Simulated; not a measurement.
## Band-structure calculation, with input and output: MgSe

- system: MgSe (P6₃mc, 4 atoms in the cell)
- method: DFT, PBE, all-electron LAPW, scalar-relativistic, no spin polarisation

The structure derives from a Materials Project entry. It belongs to a series of runs on one base structure; here: equal xx and yy strain of +1 %. Figures and captions count atoms from 1; the log counts them from 0 in places.

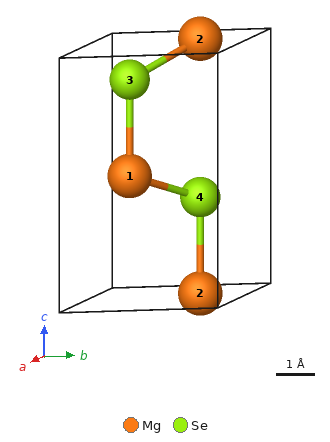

The input geometry (ball-and-stick view of the cell of the calculation, seen slightly off an axis; atoms are numbered from 1 in the order of the input). Near neighbours in the crystal (not all of them lie inside the picture): Mg has 4 Se at 2.58 to 2.60 Å; Se has 4 Mg at 2.58 to 2.60 Å.

**Results in brief**

```tsv
quantity	value
outcome	converged
space group (tolerance 0.01 Å)	P6₃mc (186)
electrons in bands (core shells apart)	68
free energy	−143159.1396 eV
Fermi energy	5.491 eV
gap on the k-point mesh	2.56 eV
pressure	0.18 GPa
largest force (length of the vector)	0.074 eV/Å
hardware	1 thread of Intel Xeon (Sapphire Rapids), 64 GiB of memory available, shared host
wall time	39 s
peak memory	0.42 GiB
```

**Input**
```yaml
crystal:
  lattice:
    - [4.2636818855, 0.0, 0.0]
    - [-2.1318409427, 3.6924568265, 0.0]
    - [0.0, 0.0, 6.81671783]
  atoms:
    - { symbol: Mg, position: [0.6666666667, 0.3333333333, 0.49831224] }
    - { symbol: Mg, position: [0.3333333333, 0.6666666667, 0.99831224] }
    - { symbol: Se, position: [0.6666666667, 0.3333333333, 0.87668776] }
    - { symbol: Se, position: [0.3333333333, 0.6666666667, 0.37668776] }
kpoints:
  mp_grid: { grid: [7, 7, 4] }
  band_path:
    path:
      - [0.0, 0.0, 0.0]
      - [0.5, 0.0, 0.0]
      - [0.3333333333, 0.3333333333, 0.0]
      - [0.0, 0.0, 0.0]
      - [0.0, 0.0, 0.5]
      - [0.5, 0.0, 0.5]
      - [0.3333333333, 0.3333333333, 0.5]
      - [0.0, 0.0, 0.5]
      - [0.5, 0.0, 0.5]
    npoints: 5
scf:
  occupations: { method: fermi_dirac, width: 0.01 }
hamiltonian:
  xc: pbe
  pseudopotentials: { kind: all_electron, lapw: { basis_error: 0.0005 } }
output:
  forces: true
  stress: true
  eigenvalues: true
```

Run as:
```bash
dft run input.yaml --threads 1 --pin off --max-ram 6144MiB --backend cpu --events-out ev --progress --plain --runs-dir out
```

**What the program printed**
```
LAPW: plane waves up to 8.012 Å⁻¹, error target 5.0e-4 eV per atom; small_component_spin mean_spin; Mg in spheres of 1.223 Å, 10 of its electrons in bands, Dirac shells []; Se in spheres of 1.356 Å, 24 of its electrons in bands, Dirac shells [] (how accurate: hamiltonian.pseudopotentials.lapw.basis_error, Limitations)
Engine: dft, x86_64-unknown-linux-gnu
Pseudopotentials: kind: all_electron
Pseudopotential: Mg, LAPW, valence charge 10, lapw/all_electron/scalar/gaussian/Mg, Koelling and Harmon's equation, gaussian nucleus
Pseudopotential: Se, LAPW, valence charge 24, lapw/all_electron/scalar/gaussian/Se, Koelling and Harmon's equation, gaussian nucleus
Functional definition: PBE
  parameter kappa = 0.804
  parameter beta = 0.06672455060314922
  exchange = pbe_x(kappa = kappa, mu = beta*pi^2/3)
  correlation = pbe_c(beta = beta)
Crystal: 4 atoms, lattice volume = 107.319 Å³
Basis set: ecut = 244.5904902722484 eV, 941 PW (Γ), exchange–correlation at level 2
Bands: 41, of which v1, the nominal top of the filled ones, is band 34 counted from 1 (33 counted from 0)
Symmetry: 12 space group operations
Space group: P63mc (ITA 186), of the structure as read, at distance tolerance 4.8e-5 Å
k-points: 24 of 196 (time reversal used)
Non-local potential: Mg, projectors of the file, none
Non-local potential: Se, projectors of the file, none
Initial density: superposition of atomic densities (chi_scale 0.1, normalization cell, long waves kept (reshape's long-wave potential 0.00 eV rms))
Initial wavefunctions: plane waves of lowest kinetic energy (no species holds an atomic orbital)
Functional: x = pbe(κ = 0.804, μ = 0.2195149727645171), c = pbe(β = 0.06672455060314922)
iter 1 solved again at ethr=3.20e-3 eV; its pass at ethr=1.00e-1 eV (dr2=2.18e0 eV) is discarded
SCF iter   1: F=—  HF=-143159.824203 eV  |F-HF|=—  |Δ(HF+E_count)|=         —  Δρ=3.14e-2  dr2=2.18e0  ethr=3.20e-3  ⟨swp⟩=2.0  Hψ=6363  notcnv=0
preconditioner: auto → Resta (q_TF=auto, 2.529 Å⁻¹)  ε∞=2.8  [insulator: Δε(μ)=3.084 eV  Ē_g=10.742 eV  σ=0.010 eV  W_gap=1.00  n_scr=34 (ndim 8)  ℏωp=14.3 eV  f_vac=0.101  D(μ)=0.00/eV (n_scr^D=0)  ε∞_Penn≈2.8]
SCF iter   2: F=—  HF=-143159.174871 eV  |F-HF|=—  |Δ(HF+E_count)|=   6.49e-1  Δρ=1.51e-2  dr2=4.87e-1  ethr=3.20e-3  ⟨swp⟩=2.0  Hψ=3001  notcnv=0
SCF iter   3: F=—  HF=-143159.125301 eV  |F-HF|=—  |Δ(HF+E_count)|=   4.96e-2  Δρ=5.73e-3  dr2=7.02e-2  ethr=7.17e-4  ⟨swp⟩=2.0  Hψ=2980  notcnv=0
iter 4 solved again at ethr=2.09e-6 eV; its pass at ethr=1.03e-4 eV (dr2=1.42e-3 eV) is discarded
SCF iter   4: F=—  HF=-143159.141436 eV  |F-HF|=—  |Δ(HF+E_count)|=         —  Δρ=1.13e-3  dr2=1.42e-3  ethr=2.09e-6  ⟨swp⟩=2.0  Hψ=5177  notcnv=0  defer=1
the basis was enlarged: its passes take 489.9 KiB over the memory plan, 1 of 1 planned eigensolver slots
SCF iter   5: F=—  HF=-143159.138795 eV  |F-HF|=—  |Δ(HF+E_count)|=   2.64e-3  Δρ=4.19e-4  dr2=2.71e-4  ethr=2.09e-6  ⟨swp⟩=3.0  Hψ=3160  notcnv=0
SCF iter   6: F=—  HF=-143159.139449 eV  |F-HF|=—  |Δ(HF+E_count)|=   6.53e-4  Δρ=1.34e-4  dr2=3.65e-5  ethr=3.99e-7  ⟨swp⟩=3.1  Hψ=3174  notcnv=0
SCF iter   7: F=—  HF=-143159.139545 eV  |F-HF|=—  |Δ(HF+E_count)|=   9.59e-5  Δρ=4.77e-5  dr2=5.29e-6  ethr=5.37e-8  ⟨swp⟩=3.0  Hψ=3091  notcnv=0
SCF iter   8: F=—  HF=-143159.139557 eV  |F-HF|=—  |Δ(HF+E_count)|=   1.28e-5  Δρ=8.85e-6  dr2=1.01e-7  ethr=7.78e-9  ⟨swp⟩=3.0  Hψ=3034  notcnv=0
SCF iter   9: F=-143159.139558 eV  HF=-143159.139558 eV  |F-HF|=1.71e-8  |Δ(HF+E_count)|=   3.99e-7  Δρ=2.29e-6  dr2=8.38e-9  ethr=1.48e-10  ⟨swp⟩=3.0  Hψ=3024  notcnv=0
SCF 1 converged in 9 iterations: F = -143159.139558 eV  dr2 = 8.38e-9
```

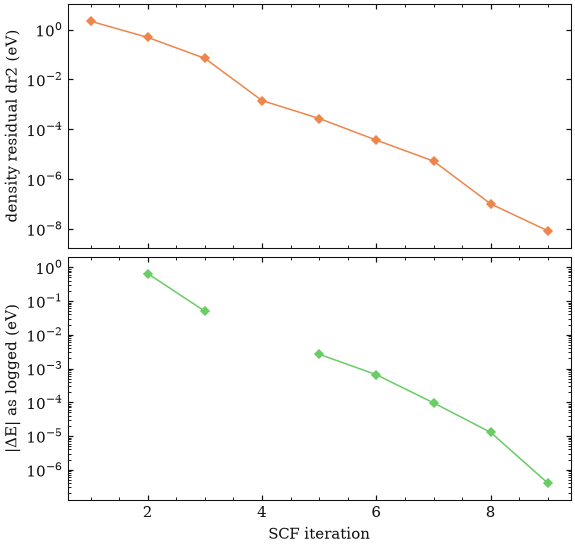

Convergence of the self-consistent field: density residual dr2 and size of the energy change against the SCF iteration. The residual falls at every step.

```
NSCF: frozen V_eff on 41 k-points
SCF converged after 9 iterations
Free energy (F): -143159.139558 eV
Harris-Foulkes:  -143159.139558 eV  (|F-HF|=1.71e-8)
Internal energy: -143159.139558 eV  (E = F + TS)
E sigma→0 (E₀):  -143159.139558 eV
Fermi energy:    5.490969 eV
--- Per-component energies (eV) ---
  E_band       = -4048.908072
  E_kinetic    = 146307.921911
  E_xc         = -5689.096922
  E_electrostatic = -283777.964547  (all electrons and nuclei)
  E_smearing   = -0.000000  (= −TS)
  E_closure    = 0.000000  (closes the sum)
  E_atoms      = -143144.122874  (free atoms, spherical and without spin; not in F)
  Σ components = -143159.139558   (vs F -143159.139558, Δ=0.00e0)
  Basis errors (estimates in eV, not in F): energy 2.3e-4 per atom: plane waves 2.1e-4 (1.3e-4 summed), levels above the bands 1.2e-247, relativity 1.3e-8, radial functions 1.8e-5, core shells 1.8e-11; eigenvalues (radial functions only) 7.0e-7; not estimated: angular momenta, meshes, grids; target (lapw.basis_error) 5.0e-4; muffin-tin radii Mg 1.223 Å, Se 1.356 Å
--- Forces (eV/Å), atoms counted from 1 ---
  atom   1  Mg    -0.00000000     0.00000000    -0.07361706
  atom   2  Mg     0.00000000    -0.00000000    -0.07361706
  atom   3  Se    -0.00000000    -0.00000000     0.07359348
  atom   4  Se     0.00000000     0.00000000     0.07359348
  max |Σ_I F_I| component: 4.72e-5 eV/Å
--- Stress (GPa, compression-positive) ---
       -0.077290       0.000000      -0.000000
        0.000000      -0.077290      -0.000000
       -0.000000      -0.000000       0.708545
  P = ⅓ Tr σ = 0.1847 GPa (1.847 kbar)
--- Band table (eV; the first three rows and the last of 24) ---
  k-point 0: bands = ["-201.6947", "-201.6947", "-141.1619", "-141.1619", "-141.1619", "-141.1619", "-141.1602", "-141.1602", "-70.2976", "-70.2975", "-41.3825", "-41.3825", "-41.3824", "-41.3824", "-41.3815", "-41.3812", "-41.3779", "-41.3779", "-41.3778", "-41.3778", "-37.0554", "-37.0538", "-37.0533", "-37.0533", "-37.0530", "-37.0530", "-7.4149", "-6.8466", "1.0213", "3.6815", "3.6815", "4.1268", "4.1268", "4.2108", "6.7711", "8.0196", "10.9254", "10.9254", "11.6061", "11.9581", "11.9581"]
  k-point 1: bands = ["-201.6947", "-201.6947", "-141.1619", "-141.1619", "-141.1619", "-141.1619", "-141.1602", "-141.1602", "-70.2976", "-70.2975", "-41.3825", "-41.3825", "-41.3824", "-41.3824", "-41.3814", "-41.3812", "-41.3779", "-41.3779", "-41.3778", "-41.3778", "-37.0552", "-37.0541", "-37.0532", "-37.0532", "-37.0530", "-37.0530", "-7.3404", "-6.9400", "1.3492", "3.4297", "3.7424", "3.7424", "4.0569", "4.0569", "7.5338", "8.1582", "10.9165", "10.9165", "11.1903", "11.6057", "11.6057"]
  k-point 2: bands = ["-201.6947", "-201.6947", "-141.1619", "-141.1619", "-141.1619", "-141.1619", "-141.1602", "-141.1602", "-70.2975", "-70.2975", "-41.3825", "-41.3825", "-41.3825", "-41.3825", "-41.3813", "-41.3813", "-41.3778", "-41.3778", "-41.3778", "-41.3778", "-37.0546", "-37.0546", "-37.0531", "-37.0531", "-37.0531", "-37.0531", "-7.1495", "-7.1495", "2.2369", "2.2369", "3.8951", "3.8951", "3.8951", "3.8951", "8.2749", "8.2749", "11.1186", "11.1186", "11.1186", "11.1186", "11.1341"]
  k-point 23: bands = ["-201.6947", "-201.6947", "-141.1619", "-141.1619", "-141.1619", "-141.1619", "-141.1602", "-141.1602", "-70.2975", "-70.2975", "-41.3823", "-41.3823", "-41.3822", "-41.3822", "-41.3813", "-41.3813", "-41.3779", "-41.3779", "-41.3778", "-41.3778", "-37.0548", "-37.0548", "-37.0538", "-37.0538", "-37.0536", "-37.0536", "-6.7671", "-6.7671", "1.3648", "1.3648", "2.4430", "2.4430", "3.6395", "3.6395", "9.1273", "9.1273", "10.3336", "10.3336", "11.6162", "11.6162", "12.5495"]
```

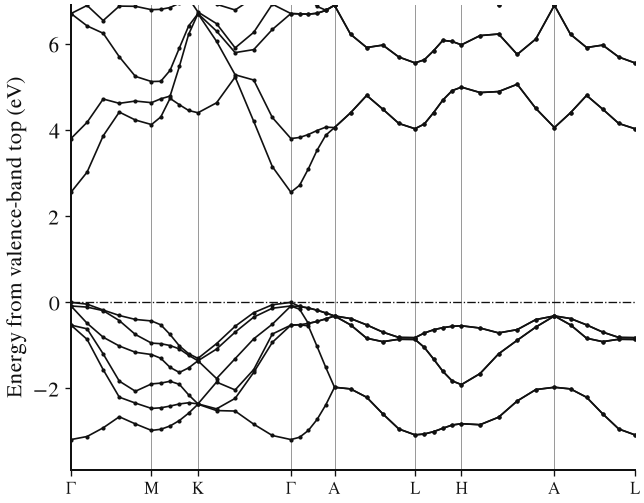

Band structure along Γ–M–K–Γ–A–L–H–A–L, with energies from the valence-band top. There is a gap of 2.56 eV on this path, direct, at Γ.
